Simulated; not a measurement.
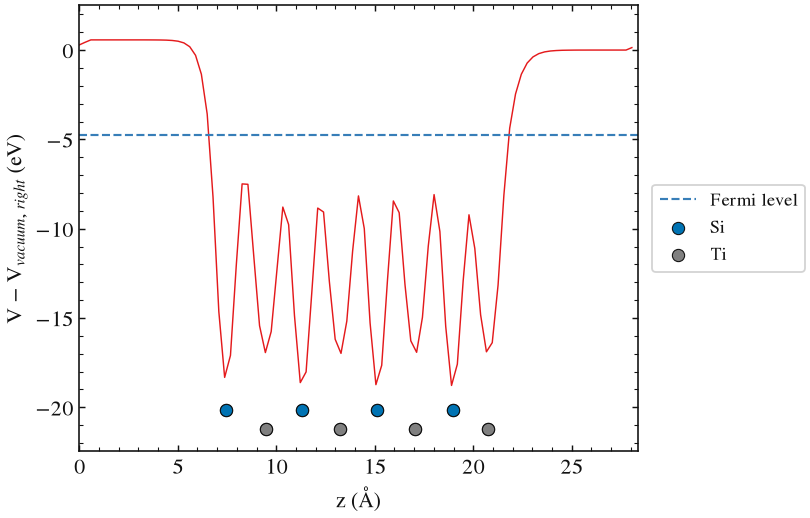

Describe the figure.

Plane-averaged electrostatic potential energy of an electron across the slab; circles at the bottom mark the heights of the atoms (positions after relaxation). System: a (010) slab cut from TiSi (Cmmm), ended by Ti above and Si below, 16 atoms in the cell. Method: DFT PBE, scalar-relativistic, plane waves, PAW, no spin polarisation, 10×8×1 k mesh, Gaussian smearing of 0.1 eV.

The work function is 4.74 eV at the right face and 5.31 eV at the left. The vacuum level is 0.57 eV higher at the left than at the right, so the slab carries a dipole along its normal; the ramp in the vacuum, at or near the edge of the plot, is the dipole correction that keeps each side flat. The outermost atoms are 13.3 Å apart, which leaves 15.0 Å of vacuum in a cell 28.3 Å high.

Time and hardware: the PBE relaxation behind this (16 atoms in its input) needed 2 min of wall time on 2 threads of Intel Xeon 6975P-C (Granite Rapids), with a peak memory of 1.2 GiB. The host was shared with other jobs. The program was a development build.
